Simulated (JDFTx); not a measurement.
**A series of single points on Ag**

System: Ag (Im-3m, 1 atom in the cell).
Method: Kohn-Sham DFT of a periodic cell, PBE, PseudoDojo-SR-PBE-0.5-standard, no spin polarisation (JDFTx 1.7.0 (patched build)).

The 7 runs differ only in the geometry, by an even scaling of the cell at fixed fractional positions. The structure derives from a Materials Project entry.

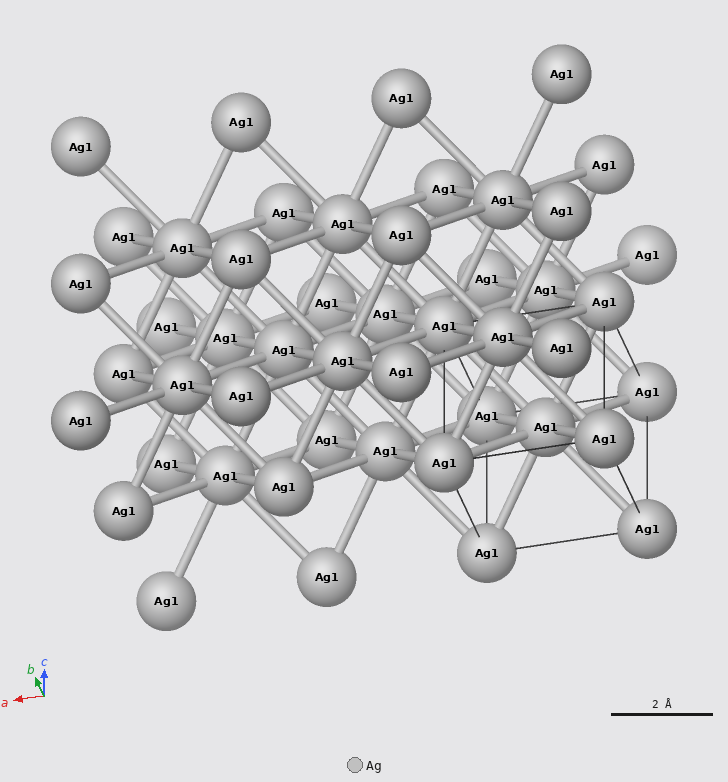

Figure 1. The structure of run 4 (ball-and-stick view of the cell 2 times as large as that of the calculation, set on its symmetry axes, repeated 3 × 2 × 2, seen at an oblique angle; atoms are numbered from 1 in the order of the input).

## Input of run 4
```
lattice \
   -3.1287326171     3.1287326171     3.1287326171 \
    3.1287326171    -3.1287326171     3.1287326171 \
    3.1287326171     3.1287326171    -3.1287326171
coords-type Lattice
ion Ag     0.0000000000     0.0000000000     0.0000000000 1

ion-species pseudo/Ag.upf
elec-cutoff 41
elec-ex-corr gga-PBE
kpoint-folding 11 11 11
elec-smearing Fermi 0.0018374661
elec-n-bands 15
electronic-SCF nIterations 100 energyDiffThreshold 1e-09
electronic-minimize nIterations 30 energyDiffThreshold 1e-7
forces-output-coords Cartesian

dump-name run.$VAR
dump End Ecomponents EigStats BandEigs Kpoints Forces Stress
```

Command:
```bash
jdftx -c 1 -i Ag.in -o Ag.out
```

Lattice vectors (Å) and fractional positions of run 4:
```
  -1.655654    1.655654    1.655654
   1.655654   -1.655654    1.655654
   1.655654    1.655654   -1.655654
Ag  0.000000  0.000000  0.000000
```

Run 6 differs from it as follows:
```diff
-   -3.1287326171     3.1287326171     3.1287326171 \
-    3.1287326171    -3.1287326171     3.1287326171 \
-    3.1287326171     3.1287326171    -3.1287326171
+   -3.1699048731     3.1699048731     3.1699048731 \
+    3.1699048731    -3.1699048731     3.1699048731 \
+    3.1699048731     3.1699048731    -3.1699048731
```

## Results, with one run withheld

```csv
run,volume per atom (Å³),"free energy per atom, from the lowest run given (meV)",pressure (GPa)
1,17.065,14.78,5.35
2,17.428,5.02,2.96
3,17.791,0.30,0.90
4,18.154,0.00,−0.95
5,18.517,3.64,−2.55
6,18.880,?,?
7,19.243,20.58,−5.13
```

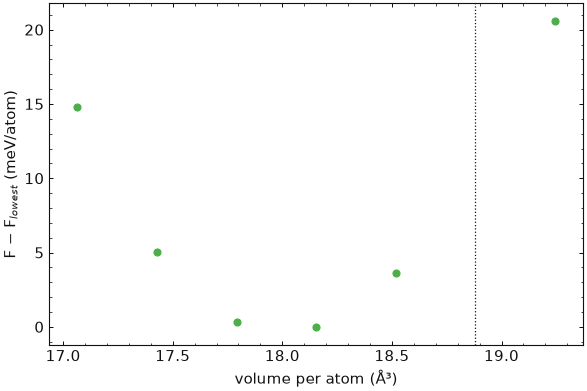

Figure 2. Free energy per atom of the runs given; the dotted line marks run 6.

Estimate the energy of run 6 from the others.

A cubic polynomial in V^(−2/3) (the Birch–Murnaghan form), fitted to the 6 runs given, misses them by at most 0.02 meV per atom. With x = V^(−2/3) − 0.14555 Å⁻², it reads F = −0.36294 − 79.439 x + 5.3492e+05 x² + 2.9534e+06 x³ (meV per atom). At run 6 it gives 10.62 meV per atom, and the run itself gives 10.64. The slope of the fit gives a pressure −dF/dV of −3.77 GPa there, and the run prints −3.94 GPa. The two needn't agree exactly: the fit is approximate, and the printed stress carries an error of its own. The fit has its minimum at 17.995 Å³ per atom, where V d²F/dV² gives 89.9 GPa: the bulk modulus at this level, since symmetry fixes the shape and the positions.

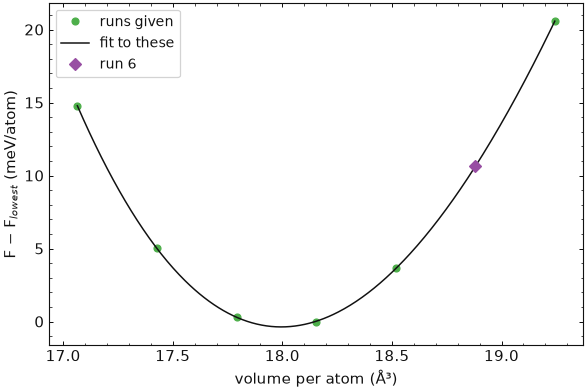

Figure 3. The fit and the withheld run.

## Some lines of the output (run 6)
```
[...]
unit cell volume = 127.409
     Etot =     -147.4082967614212123
        F =     -147.4084163400736429
	HOMO-LUMO gap: +0.009646
	Optical gap  : +0.105128 at state 30 ( [ +0.090909 +0.454545 -0.454545 ] spin 0 )
```

Time and hardware: 7 timed runs behind this (PBE equation of state) took 15 to 16 s of wall time each (median 16 s), on one thread of Intel Xeon Platinum 8375C (Ice Lake). The hosts were shared, so the times are rough.
